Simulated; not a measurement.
The coordinates of a crystal:

```
Zr S
1.0
     5.08768    0.00000    0.00000
     0.00000    5.08768    0.00000
     0.00000    0.00000   11.27363
Zr S
4 8
Direct
  0.00000 0.00000 0.00000
  0.00000 0.50000 0.25000
  0.50000 0.50000 0.50000
  0.50000 0.00000 0.75000
  0.50000 0.50000 0.27385
  0.00000 0.00000 0.22615
  0.00000 0.50000 0.47615
  0.00000 0.50000 0.02385
  0.00000 0.00000 0.77385
  0.50000 0.50000 0.72615
  0.50000 0.00000 0.97615
  0.50000 0.00000 0.52385
```

> Characterise the structure given above.

It has the composition ZrS2. Space group: I4_1/amd (No. 141). Lattice: body-centred tetragonal. The arrangement is known as anatase. The cell comprises 4 formula units: 4 Zr, 8 S. The Zr atoms are each bonded to six S in a distorted octahedral arrangement at 2.55 to 2.56 Å. The neighbours of S are three Zr in a distorted T-shaped arrangement at 2.55 to 2.56 Å. Some metal-metal contacts may not be counted. The bonds build a three-dimensional framework.

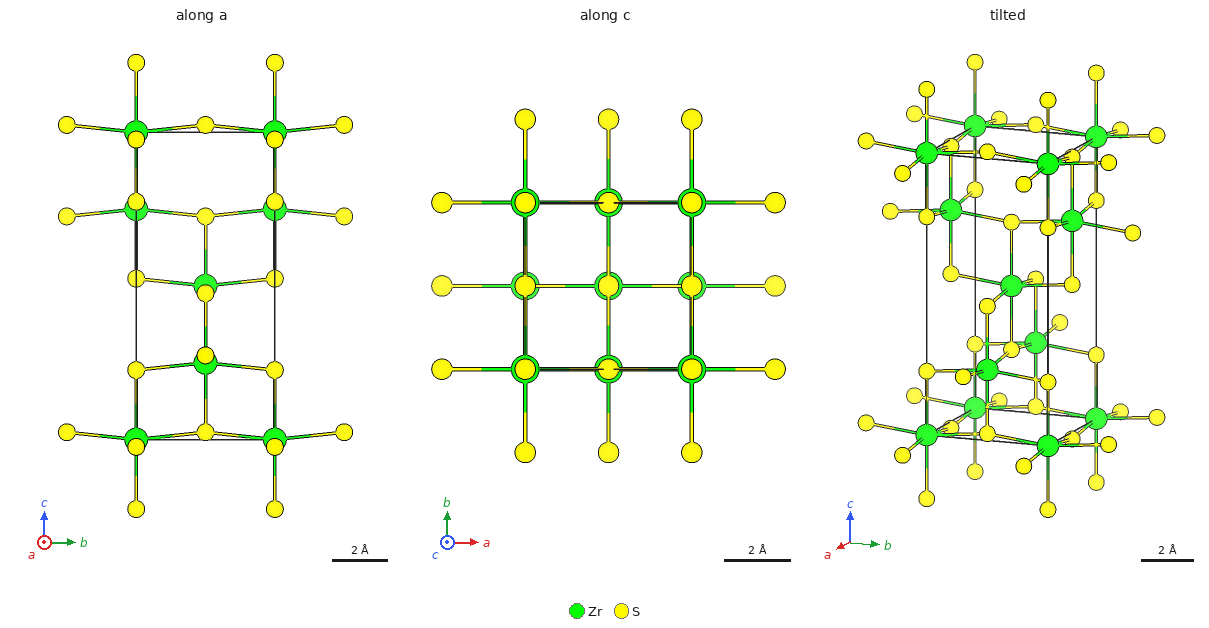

Ball-and-stick drawing of the structure, looking along the a axis, along the c axis and slightly off an axis. The conventional unit cell is drawn as a box. Some atoms of the next cells are drawn as well.

The cell started as a structure listed in the Materials Project, with elements exchanged, so it need not be a known form of the compound. Earlier steps of the study may have refined or changed the cell and positions. The program was used for an electronic-structure calculation on it.

Time and hardware: a run of the calculation behind this (6 atoms in its input, 2 SCF iterations) took 26 s of wall time on one thread of Arm Neoverse V2, with a peak memory of 0.6 GiB. Command: `dft run input.yaml --threads 1 --pin off --max-ram 2560MiB --backend cpu --events-out ev --progress --plain --runs-dir out`. The host was shared, and the program was a development build.
